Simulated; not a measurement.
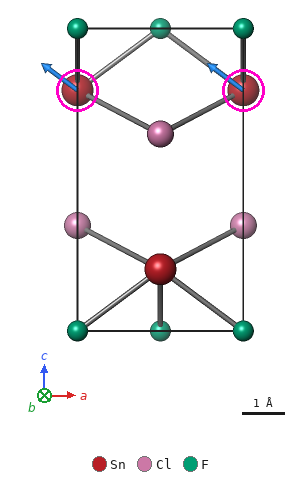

Energy scan for solid SnClF (P4/nmm), in which Sn1 (one in each cell of 6 atoms) is moved towards the nearest copy of atom 5 (F) at 2.475 Å, all else fixed. The picture shows the reference cell. The blue arrows give the direction of positive displacement. The ringed atoms are those of the scanned coordinate. A ball-and-stick model of the cell of the calculation, seen along the b axis.

Level of theory: DFT PBEsol, scalar-relativistic, plane waves, PAW. Set-up: plane-wave cutoff 420 eV; k-point mesh 8 × 8 × 4; occupations gaussian; smearing width 0.05 eV; no spin polarisation. Energies (free energies at the smearing named) are counted from the relaxed crystal.

```
CELL_PARAMETERS angstrom
3.97126 0.00000 0.00000
0.00000 3.97126 0.00000
0.00000 0.00000 7.24200
ATOMIC_POSITIONS crystal
Sn 0.00000 0.50000 0.79594
Sn 0.50000 0.00000 0.20406
Cl 0.50000 0.00000 0.65124
Cl 0.00000 0.50000 0.34876
F 0.50000 0.50000 0.00000
F 0.00000 0.00000 0.00000
```

**Predict the energy profile (the displacement: −0.30, −0.18, −0.06, 0.00, 0.12, 0.24, 0.30 Å).**

```
displacement (Å)  E − E(ref) (meV/cell)
           −0.30                   77.9
           −0.18                   27.1
           −0.06                    3.0
            0.00                    0.0
            0.12                   14.7
            0.24                   69.5
            0.30                  120.5
```

The lowest computed point lies at the displacement 0.00 Å (0.0 meV/cell). The well is lopsided: at ±0.30 Å the energy is 1.5 times higher on the positive side. At the highest point the shortest interatomic distance is 2.17 Å, against 2.48 Å in the reference. The distortion takes the space group from P4/nmm to Pm.

Cost: 7 of the runs behind this (PBEsol single point; inputs of 6 atoms) took 26 to 56 s of wall time each (median 52 s), on one thread of Intel Xeon at 2.5 GHz (Skylake/Cascade Lake). Launch command: `dft run input.yaml --threads 1 --pin off --max-ram 2560MiB --backend cpu --events-out ev --progress --plain --runs-dir out`. The hosts were shared, so the times are rough. The program was a development build.
